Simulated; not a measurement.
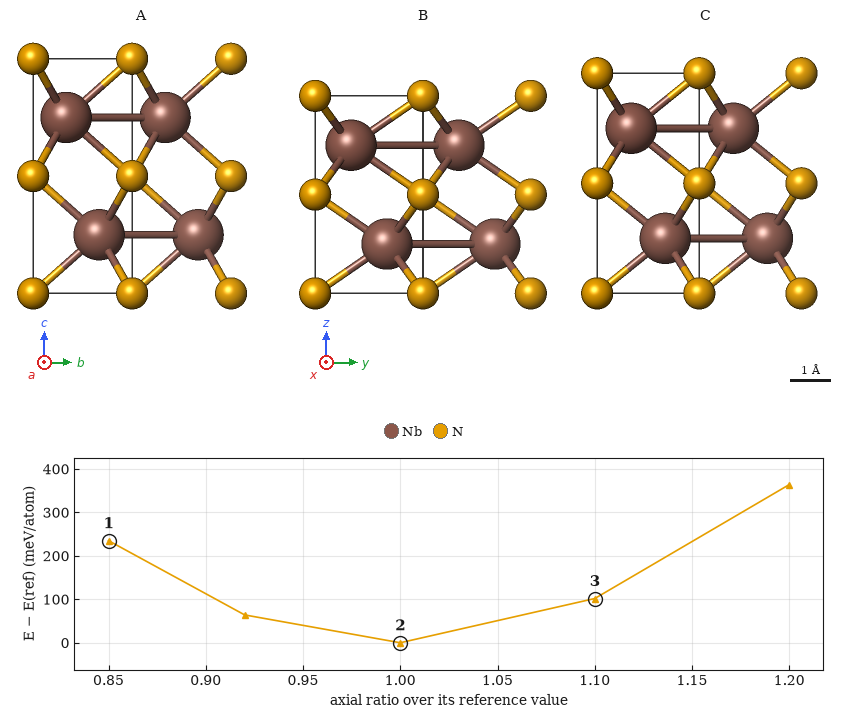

Energy scan for crystalline NbN (P6_3/mmc), in which the ratio of the cell's length along z to its lengths across, counted as 1 for the reference, is changed at fixed volume (a c/a path), with the atoms kept at their fractional coordinates. x, y and z are the Cartesian axes of the input. The frames are shuffled; the numbered points of the plot belong to them. A ball-and-stick model of the cell of the calculation, repeated 3 × 2 × 1 with one cell outlined, seen along the a axis.

All numbers below come from DFT PBEsol, scalar-relativistic, plane waves, PAW. Settings: plane-wave cutoff 420 eV; k-point mesh 21 × 21 × 10; occupations gaussian; smearing width 0.15 eV; no spin polarisation. Energies (free energies at the smearing named) are counted from the cell as listed in its source, which wasn't relaxed.

Which frame belongs to which numbered point?

Point 1 is frame B (the relative ratio 0.85, 235 meV/atom); 2 is frame C (the relative ratio 1.00, 0 meV/atom); 3 is frame A (the relative ratio 1.10, 102 meV/atom). The lowest computed point lies at the relative ratio 1.00 (0 meV/atom). At the ends of the scan the energy is 235 meV/atom (0.85) and 364 meV/atom (1.20). The unrelaxed reference is under a pressure of −3.7 GPa. The distortion keeps the space group P6_3/mmc. At the relative ratio 1.20 the cell of the drawing goes a 2.967 → 2.792 Å, b 2.967 → 2.792 Å, c 5.538 → 6.254 Å.

Timing: 5 of the runs behind this (PBEsol single point; inputs of 4 atoms) needed 12 to 15 s of wall time each (median 14 s), on one thread (processor not recorded). Launch command: `dft run input.yaml --threads 1 --pin off --max-ram 1228MiB --backend cpu --events-out ev --progress --plain --runs-dir out`. The program was a development build.
